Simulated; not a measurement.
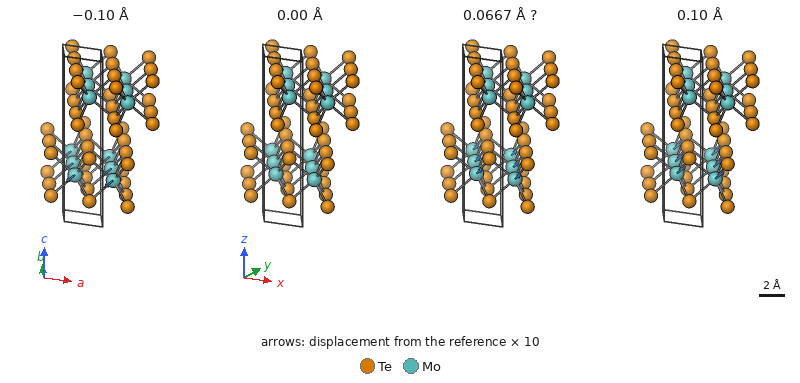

Solid Te2Mo (P6_3/mmc): a Mo atom (one in each cell of 6 atoms) is moved along Cartesian [1 1 1], all else fixed. Style: ball-and-stick. Shown: the cell of the calculation, repeated 2 × 3 × 1 with one cell outlined, from a free direction. Blue arrows: displacements from the reference.

These are results of an electronic-structure code, DFT LDA, scalar-relativistic, plane waves, PAW, not measurements. Settings: plane-wave cutoff 420 eV; k-point mesh 12 × 12 × 2; occupations gaussian; smearing width 0.05 eV; no spin polarisation. Energies (free energies at the smearing named) are counted from the cell as listed in its source, which wasn't relaxed.

```
displacement (Å)  ΔE (meV/cell)
         −0.1000           81.0
         −0.0667           35.9
         −0.0333            8.9
          0.0000            0.0
          0.0167            2.2
          0.0333            8.9
          0.0500           20.0
          0.0667              ?
          0.0833           55.3
          0.1000           79.7
```

Fill in the missing row.

A straight line between the two neighbours gives 37.7 meV/cell. A cubic through the four nearest rows (0.0333, 0.0500, 0.0833, 0.1000) gives, with Lagrange weights, (−0.1658)(8.9) + (0.6640)(20.0) + (0.6680)(55.3) + (−0.1662)(79.7) = 35.5 meV/cell. The calculation gives 35.5 meV/cell, so the cubic is right to the digits shown and the straight line 2.2 meV/cell too high, as the curve bends upwards here.

The whole profile:

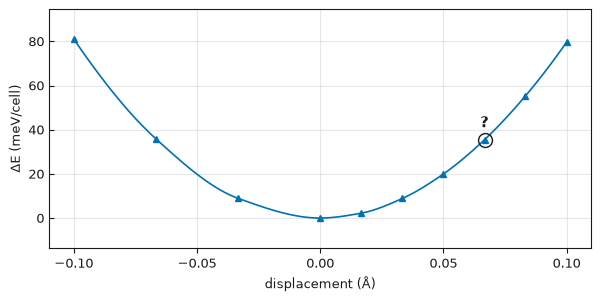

Limits of the set-up: without a dispersion correction the spacing of layers or molecules that only dispersion holds together is unreliable.

Cost: 10 of the runs behind this (LDA single point; inputs of 6 atoms) took 8.9 to 86 s of wall time each (median 64 s), on 2 threads of Arm Neoverse V1. Launch command: `dft run input.yaml --threads 2 --pin off --max-ram 5120MiB --backend cpu --events-out ev --progress --plain --runs-dir out`. The hosts were shared with other jobs. The program was a development build.
